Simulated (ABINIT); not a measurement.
## TaN: positron calculation (part 2 of 2)

Continued. System: TaN (2 atoms in the cell). Method: Kohn-Sham DFT of a periodic cell, PBEsol, JTH PAW PBE v2.0, no spin polarisation (ABINIT 10.8.3); cutoff 598.65 eV, 7×7×7 k-mesh, fermi-dirac of 0.05 eV. The structure derives from a Materials Project entry.

Geometry of the input (Å; fractional positions):
```
0.0000  2.2113  2.2113
2.2113  0.0000  2.2113
2.2113  2.2113  0.0000
Ta 0.5000  0.5000  0.5000
N  0.0000  0.0000  0.0000
```

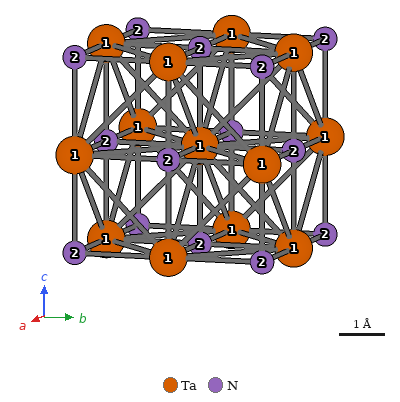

**Figure 1.** The structure as given in the input (ball-and-stick view of the cell 4 times as large as that of the calculation, set on its symmetry axes, seen slightly off an axis; atoms are numbered from 1 in the order of the input). An atom can appear more than once, as a periodic image.

**Output, continued**
```
 Mean square residual over all n,k,spin=   89.580E-08; max=  21.935E-05
 reduced coordinates (array xred) for    2 atoms
       0.500000000000      0.500000000000      0.500000000000
       0.000000000000      0.000000000000      0.000000000000
 rms dE/dt=  0.0000E+00; max dE/dt=  0.0000E+00; dE/dt below (all hartree)
    1       0.000000000000      0.000000000000      0.000000000000
    2       0.000000000000      0.000000000000      0.000000000000

 cartesian coordinates (angstrom) at end:
    1      2.21132300000000     2.21132300000000     2.21132300000000
    2      0.00000000000000     0.00000000000000     0.00000000000000

 cartesian forces (hartree/bohr) at end:
    1     -0.00000000000000    -0.00000000000000    -0.00000000000000
    2     -0.00000000000000    -0.00000000000000    -0.00000000000000
 frms,max,avg= 0.0000000E+00 0.0000000E+00   0.000E+00  0.000E+00  0.000E+00 h/b

 cartesian forces (eV/Angstrom) at end:
    1     -0.00000000000000    -0.00000000000000    -0.00000000000000
    2     -0.00000000000000    -0.00000000000000    -0.00000000000000
 frms,max,avg= 0.0000000E+00 0.0000000E+00   0.000E+00  0.000E+00  0.000E+00 e/A
 length scales=  1.889726125908  1.889726125908  1.889726125908 bohr
              =  1.000000000000  1.000000000000  1.000000000000 angstroms
 Fermi (or HOMO) energy (hartree) =   0.21810   Average Vxc (hartree)=  -0.49473
 Eigenvalues (hartree) for nkpt=  20  k points:
 kpt#   1, nband= 13, wtk=  0.00292, kpt=  0.0000  0.0000  0.0000 (reduced coord)
  -2.33786   -1.09601   -1.09601   -1.09601   -0.46604    0.08199    0.08199    0.08199
   0.14176    0.14176    0.14176    0.21898    0.21898
      occupation numbers for kpt#   1
   2.00000    2.00000    2.00000    2.00000    2.00000    2.00000    2.00000    2.00000
   2.00000    2.00000    2.00000    0.76388    0.76388
 prteigrs : prtvol=0 or 1, do not print more k-points.

--- !EnergyTerms
iteration_state     : {dtset: 1, }
comment             : Components of total free energy in Hartree
kinetic             :  1.20036517432380E+01
hartree             :  8.08653693194282E+00
xc                  : -1.08253573675098E+01
Ewald energy        : -6.16881514544083E+01
psp_core            :  9.86716770776381E+00
local_psp           : -1.13535546774987E+01
PAW spherical_terms : -1.51864577002256E+01
internal            : -6.90961648166978E+01
'-kT*entropy'       : -3.98122530363696E-04
total_energy        : -6.90965629392281E+01
total_energy_eV     : -1.88021326240907E+03
...

--- !EnergyTermsDC
iteration_state     : {dtset: 1, }
comment             : '"Double-counting" decomposition of free energy'
band_energy         : -1.20231934856092E+01
Ewald energy        : -6.16881514544083E+01
psp_core            :  9.86716770776381E+00
xc_dc               : -1.16250707567463E+01
PAW spherical_terms :  6.37308300621654E+00
internal            : -6.90961649827835E+01
'-kT*entropy'       : -3.98122530363696E-04
total_energy_dc     : -6.90965631053138E+01
total_energy_dc_eV  : -1.88021326692850E+03
...

--- !EnergyTermsWithPAWCore
iteration_state     : {dtset: 1, }
comment             : 'Components of total free energy, including PAW core contributions'
Total energy        : -1.56549676181031E+04
Total energy DC     : -1.56549676182692E+04
Total energy (eV)   : -4.25993370524529E+05
Total energy DC (eV): -4.25993370529049E+05
...

 Cartesian components of stress tensor (hartree/bohr^3)
  sigma(1 1)=  4.26290569E-04  sigma(3 2)=  0.00000000E+00
  sigma(2 2)=  4.26290569E-04  sigma(3 1)=  0.00000000E+00
  sigma(3 3)=  4.26290569E-04  sigma(2 1)=  0.00000000E+00

-Cartesian components of stress tensor (GPa)         [Pressure= -1.2542E+01 GPa]
- sigma(1 1)=  1.25419016E+01  sigma(3 2)=  0.00000000E+00
- sigma(2 2)=  1.25419016E+01  sigma(3 1)=  0.00000000E+00
- sigma(3 3)=  1.25419016E+01  sigma(2 1)=  0.00000000E+00

================================================================================
== DATASET  2 ==================================================================

--- !DatasetInfo
iteration_state: {dtset: 2, }
dimensions: {natom: 2, nkpt: 1, mband: 1, nsppol: 1, nspinor: 1, nspden: 1, mpw: 363, }
cutoff_energies: {ecut:  22.0, pawecutdg:  44.0, }
electrons: {nelect:   1.00000000E+00, charge:   0.00000000E+00, occopt:   2.00000000E+00, tsmear:   1.00000000E-02, }
meta: {optdriver: 0, ionmov: 0, optcell: 0, iscf: 17, paral_kgb: 0, }
...

 mkfilename : getden/=0, take file _DEN from output of DATASET   1.

 Real(R)+Recip(G) space primitive vectors, cartesian coordinates (Bohr,Bohr^-1):
 R(1)=  0.0000000  4.1787948  4.1787948  G(1)= -0.1196517  0.1196517  0.1196517
 R(2)=  4.1787948  0.0000000  4.1787948  G(2)=  0.1196517 -0.1196517  0.1196517
 R(3)=  4.1787948  4.1787948  0.0000000  G(3)=  0.1196517  0.1196517 -0.1196517
 Unit cell volume ucvol=  1.4594296E+02 bohr^3
 Angles (23,13,12)=  6.00000000E+01  6.00000000E+01  6.00000000E+01 degrees

 Coarse grid specifications (used for wave-functions):

 getcut: wavevector=  0.0000  0.0000  0.0000  ngfft=  27  27  27
         ecut(hartree)=     22.000   => boxcut(ratio)=   2.08676

 Fine grid specifications (used for densities):

 getcut: wavevector=  0.0000  0.0000  0.0000  ngfft=  36  36  36
         ecut(hartree)=     44.000   => boxcut(ratio)=   2.04007

--- Pseudopotential description ------------------------------------------------
- pspini: atom type   1  psp file is ./Ta.GGA_PBE-JTH.xml
 Pseudopotential format is: paw10
 basis_size (lnmax)=  6 (lmn_size= 18), orbitals=   0   0   1   1   2   2
 Spheres core radius: rc_sph= 2.41973345
 Shapefunction is SIN type: shapef(r)=[sin(pi*r/rshp)/(pi*r/rshp)]**2
 Radius for shape functions =  2.11065461
 Compensation charge density is not taken into account in XC energy/potential

- pspini: atom type   2  psp file is ./N.GGA_PBE-JTH.xml
 Pseudopotential format is: paw10
 basis_size (lnmax)=  4 (lmn_size=  8), orbitals=   0   0   1   1
 Spheres core radius: rc_sph= 1.20497474
 Shapefunction is SIN type: shapef(r)=[sin(pi*r/rshp)/(pi*r/rshp)]**2
 Radius for shape functions =  1.00243812
 Compensation charge density is not taken into account in XC energy/potential

--------------------------------------------------------------------------------

================================================================================

--- !BeginCycle
iteration_state: {dtset: 2, }
solver: {iscf: 17, nstep: 80, nline: 10, wfoptalg: 10, }
tolerances: {toldfe: 1.00E-07, }
...

     iter   Etot(hartree)      deltaE(h)  residm     nres2
 ETOT  1  -69.139511570117    -6.914E+01 6.133E+00 1.082E+00
 ETOT  2  -69.287604933160    -1.481E-01 3.190E-03 1.687E-01
 ETOT  3  -69.287612151267    -7.218E-06 1.734E-09 3.875E-02
 ETOT  4  -69.287611257916     8.934E-07 1.677E-14 5.981E-04
 ETOT  5  -69.287612036384    -7.785E-07 1.710E-15 2.944E-06
 ETOT  6  -69.287612028692     7.692E-09 1.065E-22 5.538E-07
 ETOT  7  -69.287612025933     2.760E-09 6.054E-21 4.291E-08

 At SCF step    7, etot is converged :
  for the second time, diff in etot=  2.760E-09 < toldfe=  1.000E-07

--- !ResultsGS
iteration_state: {dtset: 2, }
comment   : Summary of ground state results
lattice_vectors:
- [  0.0000000,   4.1787948,   4.1787948, ]
- [  4.1787948,   0.0000000,   4.1787948, ]
- [  4.1787948,   4.1787948,   0.0000000, ]
lattice_lengths: [   5.90971,    5.90971,    5.90971, ]
lattice_angles: [ 60.000,  60.000,  60.000, ] # degrees, (23, 13, 12)
lattice_volume:   1.4594296E+02
convergence: {deltae:  2.760E-09, res2:  4.291E-08, residm:  6.054E-21, diffor:  0.000E+00, }
etotal    :  -6.92876120E+01
entropy   :   0.00000000E+00
fermie    :  -1.91060327E-01
cartesian_stress_tensor: null
pressure_GPa: null
xred      :
- [  5.0000E-01,   5.0000E-01,   5.0000E-01, Ta]
- [  0.0000E+00,   0.0000E+00,   0.0000E+00,  N]
cartesian_forces: null
force_length_stats: {min: null, max: null, mean: null, }
...

 Integrated electronic density in atomic spheres:
 ------------------------------------------------
 Atom  Sphere_radius  Integrated_density
    1        2.41973          0.24351093
    2        1.20497          0.01380239

--------------------------------------------------------------------------------
 Results for electron-positron annihilation:

2 computations of positron lifetime have been performed (with different enhancement factors).

########## Lifetime computation 1

 # Zero-positron density limit of Arponen and Pajanne provided by Boronski & Nieminen
   + GGA corrections
   Ref.: Boronski and R.M. Nieminen, Phys. Rev. B 34, 3820 (1986)
         B. Barbiellini, M.J. Puska, T. Torsti and R.M.Nieminen, Phys. Rev. B 51, 7341 (1995)
 # Enhancement factor of Boronski & Nieminen
   Ref.: Boronski and R.M. Nieminen, Phys. Rev. B 34, 3820 (1986)

 Positron lifetime                         (ps)   =  1.08848840E+02
 Positron lifetime with IPM for core elec. (ps)   =  1.11150853E+02
 Annihilation rate                         (ns-1) =  9.18705244E+00
 Annihilation rate with IPM for core elec. (ns-1) =  8.99678202E+00

 Annihilation rate core/valence decomposition:
   Core    contribution to ann.rate          (ns-1) =  5.34214384E-01
   Valence contribution to ann.rate          (ns-1) =  8.65283805E+00
   Core    contribution to ann.rate with IPM (ns-1) =  3.25884234E-01
   Valence contribution to ann.rate with IPM (ns-1) =  8.67089779E+00

 Annihilation rate PAW decomposition:
   Plane-wave contribution to ann.rate          (ns-1) =  9.41887741E+00
   Plane-wave valence contribution to ann.rate  (ns-1) =  8.40589721E+00
   On-site core contribution to ann.rate        (ns-1) = -4.78765817E-01
   On-site valence contribution to ann.rate     (ns-1) =  2.46940845E-01
   Plane-wave contribution to ann.rate with IPM (ns-1) =  9.07486393E+00
   Plane-wave core contrb. to ann.rate with IPM (ns-1) =  5.35520663E-01

########## Lifetime computation 2

 # Zero-positron density limit of Arponen and Pajanne provided by Boronski & Nieminen
   + GGA corrections
   Ref.: Boronski and R.M. Nieminen, Phys. Rev. B 34, 3820 (1986)
         B. Barbiellini, M.J. Puska, T. Torsti and R.M.Nieminen, Phys. Rev. B 51, 7341 (1995)
 # Enhancement factor of Boronski & Nieminen IN THE RPA LIMIT
   Ref.: Boronski and R.M. Nieminen, Phys. Rev. B 34, 3820 (1986)

 Positron lifetime                         (ps)   =  1.02258169E+02
 Positron lifetime with IPM for core elec. (ps)   =  1.04286415E+02
 Annihilation rate                         (ns-1) =  9.77916984E+00
 Annihilation rate with IPM for core elec. (ns-1) =  9.58897668E+00

 Annihilation rate core/valence decomposition:
   Core    contribution to ann.rate          (ns-1) =  5.40076965E-01
   Valence contribution to ann.rate          (ns-1) =  9.23909288E+00
   Core    contribution to ann.rate with IPM (ns-1) =  3.25884234E-01
   Valence contribution to ann.rate with IPM (ns-1) =  9.26309245E+00

 Annihilation rate PAW decomposition:
   Plane-wave contribution to ann.rate          (ns-1) =  1.00154123E+01
   Plane-wave valence contribution to ann.rate  (ns-1) =  8.99463110E+00
   On-site core contribution to ann.rate        (ns-1) = -4.80704251E-01
   On-site valence contribution to ann.rate     (ns-1) =  2.44461783E-01
   Plane-wave contribution to ann.rate with IPM (ns-1) =  9.67278149E+00
   Plane-wave core contrb. to ann.rate with IPM (ns-1) =  5.35520663E-01

      (*) IPM=Independent particle Model

================================================================================

 ----iterations are completed or convergence reached----

 Mean square residual over all n,k,spin=   60.535E-22; max=  60.535E-22
 reduced coordinates (array xred) for    2 atoms
       0.500000000000      0.500000000000      0.500000000000
       0.000000000000      0.000000000000      0.000000000000
 rms dE/dt=  0.0000E+00; max dE/dt=  0.0000E+00; dE/dt below (all hartree)
    1       0.000000000000      0.000000000000      0.000000000000
    2       0.000000000000      0.000000000000      0.000000000000

 cartesian coordinates (angstrom) at end:
    1      2.21132300000000     2.21132300000000     2.21132300000000
    2      0.00000000000000     0.00000000000000     0.00000000000000
 length scales=  1.889726125908  1.889726125908  1.889726125908 bohr
              =  1.000000000000  1.000000000000  1.000000000000 angstroms
 Fermi (or HOMO) energy (hartree) =  -0.19106   Average Vxc (hartree)=  -0.34860
 Eigenvalues (hartree) for nkpt=   1  k points:
 kpt#   1, nband=  1, wtk=  1.00000, kpt=  0.0000  0.0000  0.0000 (reduced coord)
  -0.19106

--- !EnergyTerms
iteration_state     : {dtset: 2, }
comment             : Components of total free energy in Hartree
kinetic             :  1.13106369482385E-01
local_psp           : -3.97036736968329E-01
PAW spherical_terms :  6.16851219552524E-02
positronic          : -2.22245245530693E-01
electronic          : -6.90965631053138E+01
electron_positron_interaction:  3.12053943636594E-02
total_energy        : -6.92876029564809E+01
total_energy_eV     : -1.88541172610698E+03
...

--- !EnergyTermsDC
iteration_state     : {dtset: 2, }
comment             : '"Double-counting" decomposition of free energy'
band_energy         : -1.91060326587484E-01
PAW spherical_terms :  0.00000000000000E+00
electron_positron_dc: -3.11939883951925E-02
positronic          : -2.22254314982684E-01
electronic          : -6.90965631053138E+01
electron_positron_interaction:  3.12053943636594E-02
total_energy_dc     : -6.92876120259329E+01
total_energy_dc_eV  : -1.88541197289934E+03
...

== END DATASET(S) ==============================================================
================================================================================

 -outvars: echo values of variables after computation  --------
            acell      1.8897261259E+00  1.8897261259E+00  1.8897261259E+00 Bohr
           etotal1    -6.9096563105E+01
           etotal2    -6.9287612026E+01
            fcart1    -0.0000000000E+00 -0.0000000000E+00 -0.0000000000E+00
                      -0.0000000000E+00 -0.0000000000E+00 -0.0000000000E+00
            fcart2     9.9999999999E+99  9.9999999999E+99  9.9999999999E+99
                       9.9999999999E+99  9.9999999999E+99  9.9999999999E+99
            rprim      0.0000000000E+00  2.2113230000E+00  2.2113230000E+00
                       2.2113230000E+00  0.0000000000E+00  2.2113230000E+00
                       2.2113230000E+00  2.2113230000E+00  0.0000000000E+00
           strten1     4.2629056944E-04  4.2629056944E-04  4.2629056944E-04
                       0.0000000000E+00  0.0000000000E+00  0.0000000000E+00
           strten2     9.9999999999E+99  9.9999999999E+99  9.9999999999E+99
                       9.9999999999E+99  9.9999999999E+99  9.9999999999E+99
           xangst      2.2113230000E+00  2.2113230000E+00  2.2113230000E+00
                       0.0000000000E+00  0.0000000000E+00  0.0000000000E+00
             xred      5.0000000000E-01  5.0000000000E-01  5.0000000000E-01
                       0.0000000000E+00  0.0000000000E+00  0.0000000000E+00
 Calculation completed.
```

The command was `abinit run.abi > log 2>&1`.
